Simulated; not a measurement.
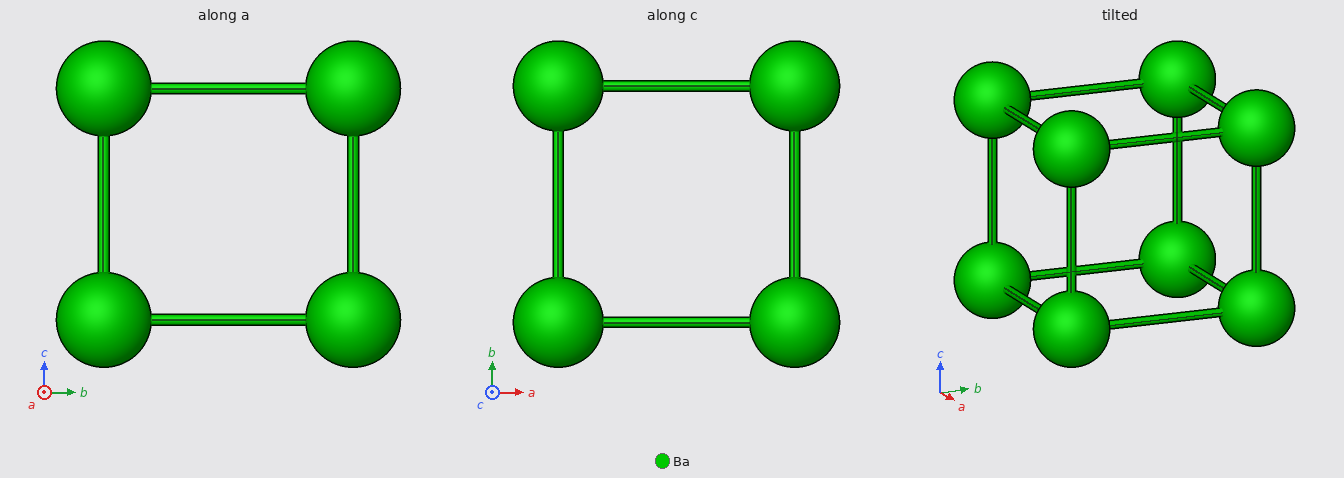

Ball-and-stick representation of a periodic structure, projected along the a axis, along the c axis and slightly off an axis. Thin lines show the conventional unit cell, with boundary atoms drawn in all their periodic places.

Cell constants: a = 4.030 Å, b = 4.030 Å, c = 3.741 Å, α = 90.00°, β = 90.00°, γ = 90.00°.

Contacts drawn as bonds: Ba–Ba up to 4.19 Å (cut-off distances).

What is the number of atoms per cell?

Answer. 1 (barium), counting shared atoms by their share.

Give the space group.

Answer. P4/mmm (No. 123), with Ba on 1a.

How do the bonded atoms link up through the crystal?

Answer. The bonds build a three-dimensional framework.

Origin of the cell: a structure listed in the Materials Project. The cell was then strained or its atoms displaced on purpose. It was run through an electronic-structure code as a DFT input.

Run time: the PBE single point behind this took 11 s (wall time) on one thread (processor not recorded). Command: `dft run input.yaml --threads 1 --pin off --max-ram 1331MiB --backend cpu --events-out ev --progress --plain --runs-dir out`. The program was a development build.
